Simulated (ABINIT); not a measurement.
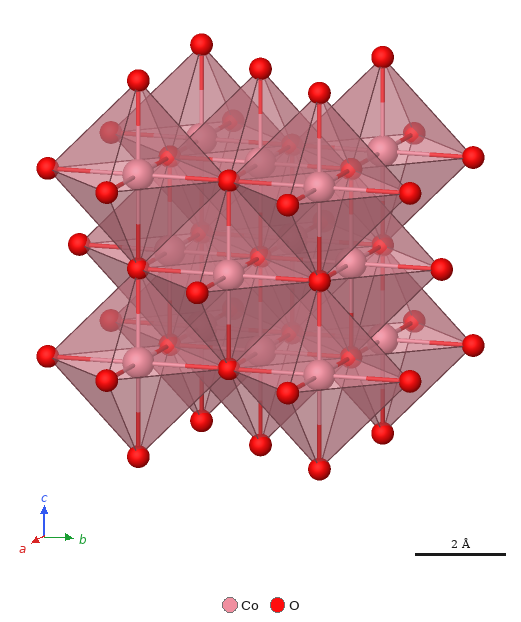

Fig. 1: The input geometry (polyhedral view of the cell 4 times as large as that of the calculation, set on its symmetry axes, seen slightly off an axis; polyhedra are completed across the faces of the cell). An atom can appear more than once, as a periodic image.

Geometry relaxation, with input and output: CoO (part 1 of 3)

The run: geometry relaxation of CoO (Fm-3m, 2 atoms in the cell). Method and program: Kohn-Sham DFT of a periodic cell, PBE, JTH PAW PBE v2.0, spin-polarised (ABINIT 10.8.3).

The structure derives from an entry of the Crystallography Open Database.

**The program's output**
```
.Version 10.8.3 of ABINIT
 Symmetries : space group Fm -3 m (#225); Bravais cF (face-center cubic)
================================================================================
 Values of the parameters that define the memory need of the present run
     intxc =       0    ionmov =       2      iscf =      17    lmnmax =      18
     lnmax =       6     mgfft =      30  mpssoang =       3    mqgrid =    3001
     natom =       2  nloc_mem =       2    nspden =       2   nspinor =       1
    nsppol =       2      nsym =      48    n1xccc =       1    ntypat =       2
    occopt =       3   xclevel =       2
       mpw =        1052          nfft =       27000          nkpt =          29
 PAW method is used; the additional fine FFT grid is defined by:
   mgfftf=        40    nfftf =     64000
================================================================================
================================================================================

--------------------------------------------------------------------------------
------------- Echo of variables that govern the present computation ------------
--------------------------------------------------------------------------------
 -outvars: echo values of preprocessed input variables --------
            acell      5.6963832646E+00  5.6963832646E+00  5.6963832646E+00 Bohr
              amu      5.89332000E+01  1.59994000E+01
          chkprim           0
      chksymtnons           0
          dilatmx      1.08000000E+00
             ecut      2.60000000E+01 Hartree
           ecutsm      5.00000000E-01 Hartree
           ionmov           2
              ixc          11
         kptrlatt        8    0    0      0    8    0      0    0    8
          kptrlen      4.55710661E+01
            natom           2
            nband          16
            ngfft          30      30      30
          ngfftdg          40      40      40
             nkpt          29
           nspden           2
           nsppol           2
            nstep          80
             nsym          48
            ntime          50
           ntypat           2
           occopt           3
          optcell           2
        pawecutdg      4.80000000E+01 Hartree
         pawxcdev           0
           prtden           0
        prtebands           0
           prteig           0
            prtwf           0
            rprim      0.0000000000E+00  7.0710678120E-01  7.0710678120E-01
                       7.0710678120E-01  0.0000000000E+00  7.0710678120E-01
                       7.0710678120E-01  7.0710678120E-01  0.0000000000E+00
          spgroup         225
           spinat      0.0000000000E+00  0.0000000000E+00  2.0000000000E+00
                       0.0000000000E+00  0.0000000000E+00  0.0000000000E+00
           tolmxf      2.00000000E-05
           tolsym      1.00000000E-06
           tolvrs      1.00000000E-10
           tsmear      1.83747000E-03 Hartree
            typat      1  2
           useylm           1
           xangst      0.0000000000E+00  0.0000000000E+00  0.0000000000E+00
                       2.1314999986E+00  2.1314999986E+00  2.1314999986E+00
            xcart      0.0000000000E+00  0.0000000000E+00  0.0000000000E+00
                       4.0279512347E+00  4.0279512347E+00  4.0279512347E+00
             xred      0.0000000000E+00  0.0000000000E+00  0.0000000000E+00
                       5.0000000000E-01  5.0000000000E-01  5.0000000000E-01
            znucl       27.00000    8.00000

================================================================================

 chkinp: Checking input parameters for consistency.

================================================================================
== DATASET  1 ==================================================================

--- !DatasetInfo
iteration_state: {dtset: 1, }
dimensions: {natom: 2, nkpt: 29, mband: 16, nsppol: 2, nspinor: 1, nspden: 2, mpw: 1052, }
cutoff_energies: {ecut:  26.0, pawecutdg:  48.0, }
electrons: {nelect:   2.30000000E+01, charge:   0.00000000E+00, occopt:   3.00000000E+00, tsmear:   1.83747000E-03, }
meta: {optdriver: 0, ionmov: 2, optcell: 2, iscf: 17, paral_kgb: 0, }
...

 Exchange-correlation functional for the present dataset will be:
  GGA: Perdew-Burke-Ernzerhof functional - ixc=11
  J.P.Perdew, K.Burke, M.Ernzerhof, PRL 77, 3865 (1996)

 Real(R)+Recip(G) space primitive vectors, cartesian coordinates (Bohr,Bohr^-1):
 R(1)=  0.0000000  4.0279512  4.0279512  G(1)= -0.1241326  0.1241326  0.1241326
 R(2)=  4.0279512  0.0000000  4.0279512  G(2)=  0.1241326 -0.1241326  0.1241326
 R(3)=  4.0279512  4.0279512  0.0000000  G(3)=  0.1241326  0.1241326 -0.1241326
 Unit cell volume ucvol=  1.3070211E+02 bohr^3
 Angles (23,13,12)=  6.00000000E+01  6.00000000E+01  6.00000000E+01 degrees

 Coarse grid specifications (used for wave-functions):

 getcut: wavevector=  0.0000  0.0000  0.0000  ngfft=  30  30  30
         ecut(hartree)=     30.326   => boxcut(ratio)=   2.12681

 Fine grid specifications (used for densities):

 getcut: wavevector=  0.0000  0.0000  0.0000  ngfft=  40  40  40
         ecut(hartree)=     55.987   => boxcut(ratio)=   2.08474

--- Pseudopotential description ------------------------------------------------
- pspini: atom type   1  psp file is ./Co.GGA_PBE-JTH.xml
 Pseudopotential format is: paw10
 basis_size (lnmax)=  6 (lmn_size= 18), orbitals=   0   0   1   1   2   2
 Spheres core radius: rc_sph= 2.10903434
 Shapefunction is SIN type: shapef(r)=[sin(pi*r/rshp)/(pi*r/rshp)]**2
 Radius for shape functions =  1.60384542
 Compensation charge density is not taken into account in XC energy/potential

- pspini: atom type   2  psp file is ./O.GGA_PBE-JTH.xml
 Pseudopotential format is: paw10
 basis_size (lnmax)=  4 (lmn_size=  8), orbitals=   0   0   1   1
 Spheres core radius: rc_sph= 1.41465230
 Shapefunction is SIN type: shapef(r)=[sin(pi*r/rshp)/(pi*r/rshp)]**2
 Radius for shape functions =  1.20231231
 Compensation charge density is not taken into account in XC energy/potential

   4.53385745E+02                                ecore*ucvol(ha*bohr**3)
--------------------------------------------------------------------------------

================================================================================

=== [ionmov= 2] Broyden-Fletcher-Goldfarb-Shanno method (forces)
================================================================================

--- Iteration: ( 1/50) Internal Cycle: (1/1)
--------------------------------------------------------------------------------

---SELF-CONSISTENT-FIELD CONVERGENCE--------------------------------------------

--- !BeginCycle
iteration_state: {dtset: 1, itime: 1, icycle: 1, }
solver: {iscf: 17, nstep: 80, nline: 4, wfoptalg: 10, }
tolerances: {tolvrs: 1.00E-10, }
...

     iter   Etot(hartree)      deltaE(h)  residm     nres2   difmagsph maxmagsph
 ETOT  1  -159.27447643195    -1.593E+02 3.067E+01 1.016E+02 6.433E-01 6.433E-01
 ETOT  2  -162.54274665577    -3.268E+00 2.638E-01 9.202E+01 7.884E-02 7.221E-01
 ETOT  3  -162.53747187645     5.275E-03 1.983E-01 4.005E+01 1.022E+00 1.744E+00
 ETOT  4  -162.50650314593     3.097E-02 6.315E-02 6.893E+00 1.542E-01 1.590E+00
 ETOT  5  -162.51131370125    -4.811E-03 1.118E-02 2.500E+00 1.894E-01 1.779E+00
 ETOT  6  -162.51312683040    -1.813E-03 2.919E-03 3.050E+00 1.534E-01 1.933E+00
 ETOT  7  -162.51638618223    -3.259E-03 2.207E-03 3.553E+00 4.305E-01 2.363E+00
 ETOT  8  -162.51758053889    -1.194E-03 6.794E-04 3.104E+00 1.154E-01 2.478E+00
 ETOT  9  -162.51737259856     2.079E-04 2.394E-04 4.139E+00 3.316E-02 2.445E+00
 ETOT 10  -162.51661444449     7.582E-04 2.663E-04 1.688E+00 3.404E-02 2.411E+00
 ETOT 11  -162.51779595305    -1.182E-03 9.496E-04 2.616E-01 9.921E-02 2.510E+00
 ETOT 12  -162.51794531947    -1.494E-04 2.437E-04 2.207E-02 2.545E-02 2.536E+00
 ETOT 13  -162.51798973157    -4.441E-05 7.398E-05 7.030E-03 1.154E-02 2.547E+00
 ETOT 14  -162.51794646118     4.327E-05 5.861E-05 1.000E-01 2.484E-02 2.523E+00
 ETOT 15  -162.51799142580    -4.496E-05 3.423E-05 1.591E-03 2.755E-02 2.550E+00
 ETOT 16  -162.51799215257    -7.268E-07 4.276E-06 3.861E-04 2.305E-03 2.552E+00
 ETOT 17  -162.51799199288     1.597E-07 6.802E-07 1.199E-05 1.111E-03 2.554E+00
 ETOT 18  -162.51799205306    -6.018E-08 1.812E-06 1.208E-05 7.218E-04 2.554E+00
 ETOT 19  -162.51799205258     4.793E-10 2.911E-07 2.411E-06 8.579E-05 2.554E+00
 ETOT 20  -162.51799205412    -1.531E-09 1.585E-07 1.167E-06 1.157E-04 2.554E+00
 ETOT 21  -162.51799205441    -2.956E-10 5.280E-08 2.731E-07 4.292E-05 2.554E+00
 ETOT 22  -162.51799205465    -2.395E-10 1.162E-07 1.147E-07 2.580E-05 2.554E+00
 ETOT 23  -162.51799205484    -1.882E-10 1.718E-08 1.917E-08 5.039E-05 2.554E+00
 ETOT 24  -162.51799205483     3.723E-12 3.363E-08 6.405E-10 9.615E-06 2.554E+00
 ETOT 25  -162.51799205484    -1.393E-12 5.458E-09 3.294E-11 2.156E-06 2.554E+00

 At SCF step   25       nres2   =  3.29E-11 < tolvrs=  1.00E-10 =>converged.

 Cartesian components of stress tensor (hartree/bohr^3)
  sigma(1 1)=  6.98927909E-05  sigma(3 2)=  0.00000000E+00
  sigma(2 2)=  6.98927909E-05  sigma(3 1)=  0.00000000E+00
  sigma(3 3)=  6.98927909E-05  sigma(2 1)=  0.00000000E+00

--- !ResultsGS
iteration_state: {dtset: 1, itime: 1, icycle: 1, }
comment   : Summary of ground state results
lattice_vectors:
- [  0.0000000,   4.0279512,   4.0279512, ]
- [  4.0279512,   0.0000000,   4.0279512, ]
- [  4.0279512,   4.0279512,   0.0000000, ]
lattice_lengths: [   5.69638,    5.69638,    5.69638, ]
lattice_angles: [ 60.000,  60.000,  60.000, ] # degrees, (23, 13, 12)
lattice_volume:   1.3070211E+02
convergence: {deltae: -1.393E-12, res2:  3.294E-11, residm:  5.458E-09, diffor: null, }
etotal    :  -1.62517992E+02
entropy   :   0.00000000E+00
fermie    :   3.80618800E-01
cartesian_stress_tensor: # hartree/bohr^3
- [  6.98927909E-05,   0.00000000E+00,   0.00000000E+00, ]
- [  0.00000000E+00,   6.98927909E-05,   0.00000000E+00, ]
- [  0.00000000E+00,   0.00000000E+00,   6.98927909E-05, ]
pressure_GPa:  -2.0563E+00
xred      :
- [  0.0000E+00,   0.0000E+00,   0.0000E+00, Co]
- [  5.0000E-01,   5.0000E-01,   5.0000E-01,  O]
cartesian_forces: # hartree/bohr
- [ -0.00000000E+00,  -0.00000000E+00,  -0.00000000E+00, ]
- [ -0.00000000E+00,  -0.00000000E+00,  -0.00000000E+00, ]
force_length_stats: {min:   0.00000000E+00, max:   0.00000000E+00, mean:   0.00000000E+00, }
...

 Integrated electronic and magnetization densities in atomic spheres:
 ------------------------------------------------------------------------------------------------------------
 Radius=ratsph(iatom), smearing ratsm=  0.0000. Diff(up-dn)=approximate z local magnetic moment.
    Atom    Radius    up_density   dn_density  Total(up+dn)  Diff(up-dn)
    1 Co   2.10903     8.906692     6.352777     15.259470     2.553915
    2  O   1.41465     2.393996     2.118363      4.512359     0.275633
 ------------------------------------------------------------------------------------------------------------
  Sum:                11.300689     8.471140     19.771829     2.829549
 Total magnetization (from the atomic spheres):                2.829549
 Total magnetization (exact up - dn):                          2.896581

---OUTPUT-----------------------------------------------------------------------

 Cartesian coordinates (xcart) [bohr]
  0.00000000000000E+00  0.00000000000000E+00  0.00000000000000E+00
  4.02795123471285E+00  4.02795123471285E+00  4.02795123471285E+00
 Reduced coordinates (xred)
  0.00000000000000E+00  0.00000000000000E+00  0.00000000000000E+00
  5.00000000000000E-01  5.00000000000000E-01  5.00000000000000E-01
 Cartesian forces (fcart) [Ha/bohr]; max,rms= 0.00000E+00 0.00000E+00 (free atoms)
 -0.00000000000000E+00 -0.00000000000000E+00 -0.00000000000000E+00
 -0.00000000000000E+00 -0.00000000000000E+00 -0.00000000000000E+00
 Gradient of E wrt nuclear positions in reduced coordinates (gred)
  0.00000000000000E+00  0.00000000000000E+00  0.00000000000000E+00
  0.00000000000000E+00  0.00000000000000E+00  0.00000000000000E+00
 Scale of Primitive Cell (acell) [bohr]
  5.69638326460000E+00  5.69638326460000E+00  5.69638326460000E+00
 Real space primitive translations (rprimd) [bohr]
  0.00000000000000E+00  4.02795123471285E+00  4.02795123471285E+00
  4.02795123471285E+00  0.00000000000000E+00  4.02795123471285E+00
  4.02795123471285E+00  4.02795123471285E+00  0.00000000000000E+00
 Unitary Cell Volume (ucvol) [Bohr^3]=  1.30702112723969E+02
 Angles (23,13,12)= [degrees]
  6.00000000000000E+01  6.00000000000000E+01  6.00000000000000E+01
 Lengths [Bohr]
  5.69638326470837E+00  5.69638326470837E+00  5.69638326470837E+00
 Stress tensor in cartesian coordinates (strten) [Ha/bohr^3]
  6.98927908719289E-05  0.00000000000000E+00  0.00000000000000E+00
  0.00000000000000E+00  6.98927908719255E-05  0.00000000000000E+00
  0.00000000000000E+00  0.00000000000000E+00  6.98927908719220E-05
 Total energy (etotal) [Ha]= -1.62517992054836E+02

--- Iteration: ( 2/50) Internal Cycle: (1/1)
--------------------------------------------------------------------------------

---SELF-CONSISTENT-FIELD CONVERGENCE--------------------------------------------

--- !BeginCycle
iteration_state: {dtset: 1, itime: 2, icycle: 1, }
solver: {iscf: 17, nstep: 80, nline: 4, wfoptalg: 10, }
tolerances: {tolvrs: 1.00E-10, }
...

     iter   Etot(hartree)      deltaE(h)  residm     nres2   difmagsph maxmagsph
 ETOT  1  -162.52023730444    -1.625E+02 1.297E-02 2.556E+00 2.407E+00 2.407E+00
 ETOT  2  -162.52532162129    -5.084E-03 5.326E-05 8.742E+00 2.868E-01 2.694E+00
 ETOT  3  -162.51759318665     7.728E-03 1.083E-02 8.858E-02 1.642E-01 2.530E+00
 ETOT  4  -162.51809650112    -5.033E-04 5.600E-05 1.311E-01 1.471E-02 2.515E+00
 ETOT  5  -162.51805536150     4.114E-05 8.033E-06 6.304E-02 8.713E-03 2.524E+00
 ETOT  6  -162.51804340164     1.196E-05 1.143E-06 3.185E-02 4.957E-03 2.529E+00
 ETOT  7  -162.51805220767    -8.806E-06 5.427E-06 2.968E-02 5.988E-03 2.535E+00
 ETOT  8  -162.51803509202     1.712E-05 1.989E-05 1.008E-03 7.919E-03 2.542E+00
 ETOT  9  -162.51803539466    -3.026E-07 1.783E-07 3.349E-05 1.092E-03 2.544E+00
 ETOT 10  -162.51803553840    -1.437E-07 1.075E-07 1.521E-04 1.613E-03 2.545E+00
 ETOT 11  -162.51803546973     6.867E-08 1.174E-07 8.704E-06 7.796E-04 2.544E+00
 ETOT 12  -162.51803547859    -8.858E-09 2.933E-09 5.356E-07 9.994E-05 2.544E+00
 ETOT 13  -162.51803547887    -2.761E-10 7.430E-10 1.250E-07 1.296E-04 2.544E+00
 ETOT 14  -162.51803547890    -3.533E-11 4.988E-10 1.076E-08 2.188E-05 2.544E+00
 ETOT 15  -162.51803547891    -2.075E-12 9.787E-11 3.362E-09 8.323E-06 2.544E+00
 ETOT 16  -162.51803547891    -3.695E-13 5.090E-11 1.948E-10 3.656E-06 2.544E+00
 ETOT 17  -162.51803547891    -5.400E-13 4.303E-11 7.831E-12 1.214E-06 2.544E+00

 At SCF step   17       nres2   =  7.83E-12 < tolvrs=  1.00E-10 =>converged.

 Cartesian components of stress tensor (hartree/bohr^3)
  sigma(1 1)=  3.58569396E-05  sigma(3 2)=  0.00000000E+00
  sigma(2 2)=  3.58569396E-05  sigma(3 1)=  0.00000000E+00
  sigma(3 3)=  3.58569396E-05  sigma(2 1)=  0.00000000E+00

--- !ResultsGS
iteration_state: {dtset: 1, itime: 2, icycle: 1, }
comment   : Summary of ground state results
lattice_vectors:
- [  0.0000000,   4.0195055,   4.0195055, ]
- [  4.0195055,   0.0000000,   4.0195055, ]
- [  4.0195055,   4.0195055,   0.0000000, ]
lattice_lengths: [   5.68444,    5.68444,    5.68444, ]
lattice_angles: [ 60.000,  60.000,  60.000, ] # degrees, (23, 13, 12)
lattice_volume:   1.2988167E+02
convergence: {deltae: -5.400E-13, res2:  7.831E-12, residm:  4.303E-11, diffor: null, }
etotal    :  -1.62518035E+02
entropy   :   0.00000000E+00
fermie    :   3.84419014E-01
cartesian_stress_tensor: # hartree/bohr^3
- [  3.58569396E-05,   0.00000000E+00,   0.00000000E+00, ]
- [  0.00000000E+00,   3.58569396E-05,   0.00000000E+00, ]
- [  0.00000000E+00,   0.00000000E+00,   3.58569396E-05, ]
pressure_GPa:  -1.0549E+00
xred      :
- [  0.0000E+00,   0.0000E+00,   0.0000E+00, Co]
- [  5.0000E-01,   5.0000E-01,   5.0000E-01,  O]
cartesian_forces: # hartree/bohr
- [ -0.00000000E+00,  -0.00000000E+00,  -0.00000000E+00, ]
- [ -0.00000000E+00,  -0.00000000E+00,  -0.00000000E+00, ]
force_length_stats: {min:   0.00000000E+00, max:   0.00000000E+00, mean:   0.00000000E+00, }
...

 Integrated electronic and magnetization densities in atomic spheres:
 ------------------------------------------------------------------------------------------------------------
 Radius=ratsph(iatom), smearing ratsm=  0.0000. Diff(up-dn)=approximate z local magnetic moment.
    Atom    Radius    up_density   dn_density  Total(up+dn)  Diff(up-dn)
    1 Co   2.10903     8.906394     6.362029     15.268423     2.544365
    2  O   1.41465     2.406457     2.132719      4.539176     0.273738
 ------------------------------------------------------------------------------------------------------------
  Sum:                11.312851     8.494748     19.807600     2.818103
 Total magnetization (from the atomic spheres):                2.818103
 Total magnetization (exact up - dn):                          2.883143

---OUTPUT-----------------------------------------------------------------------
```

The command was `abinit run.abi > log 2>&1`.
